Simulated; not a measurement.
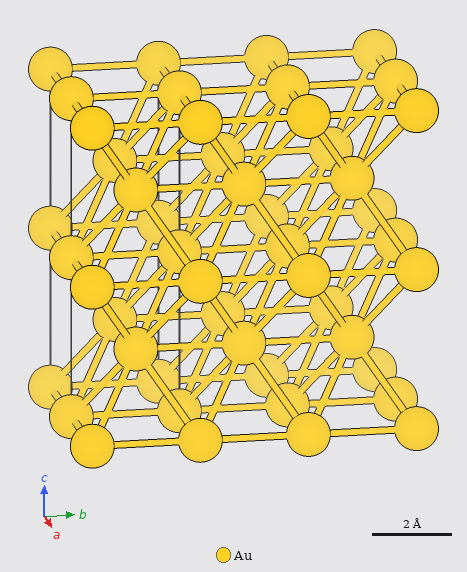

Crystalline Au (set up in Fmmm), before the relaxation. A ball-and-stick model of the reduced cell, repeated 2 × 3 × 1 with one cell outlined, seen slightly off an axis. Lengths and directions refer to the drawn axes.

Case: film's bulk on the substrate's plane, third vector and atoms relaxed.

Theory: DFT LDA, scalar-relativistic, plane waves, PAW.

Input file:
```yaml
crystal:
  lattice:
    - [3.9732776024, 0.0, 0.0]
    - [0.0, 8.4491997745, 0.0]
    - [-1.9866388012, 0.0, 1.9956665873]
  atoms:
    - { symbol: Au, position: [0.0, 0.5, 0.0] }
    - { symbol: Au, position: [0.5, 0.75, 0.0] }
    - { symbol: Au, position: [0.0, 0.0, 0.0] }
    - { symbol: Au, position: [0.5, 0.25, 0.0] }
basis:
  ecutwfc: 420
kpoints:
  mp_grid: { grid: [9, 4, 17] }
hamiltonian:
  xc: lda
scf:
  occupations: { method: gaussian, width: 0.1 }
output:
  forces: true
  stress: true
  eigenvalues: true
relax:
  adjacent_minimum: "off"
  f_tol: 0.01
  max_steps: 50
  cell: { fix: [a, b, gamma], stress_tol: 0.1 }
```

Command:
```bash
dft run input.yaml --threads 8 --pin off --max-ram 20480MiB --backend cpu --events-out ev --progress --plain --runs-dir out
```

Where does the relaxation end?

Answer. The energy falls by 0.3 meV per atom in 2 accepted moves (3 points after the start). All forces vanish by symmetry, so only the cell relaxes. The pressure goes from −1.82 to −0.85 GPa. At 1 point the geometry stayed and the basis and grid were re-selected for the new cell (energy shift of less than 0.05 meV per atom at most each time). The atoms keep their places relative to the cell (all moves are under 0.005 Å). The volume changes by −0.5 %, with a 2.816 → 2.814 Å (−0.1 %), b 2.816 → 2.803 Å (−0.5 %), c unchanged at 8.449 Å, γ 90.3° → 90.0°. Among the contacts that change: Au1–Au1 2.816 → 2.803 Å, Au1–Au2 2.906 → 2.899 Å. Within 0.06 Å the space group is I4/mmm at the start and I4/mmm at the end; at a tighter tolerance it can be lower.

Time and hardware: the LDA cell relaxation behind this (4 atoms in its input) took 17 s of wall time on 8 threads of Arm Neoverse V2, with a peak memory of 0.8 GiB. The host was shared with other jobs. The program was a development build.
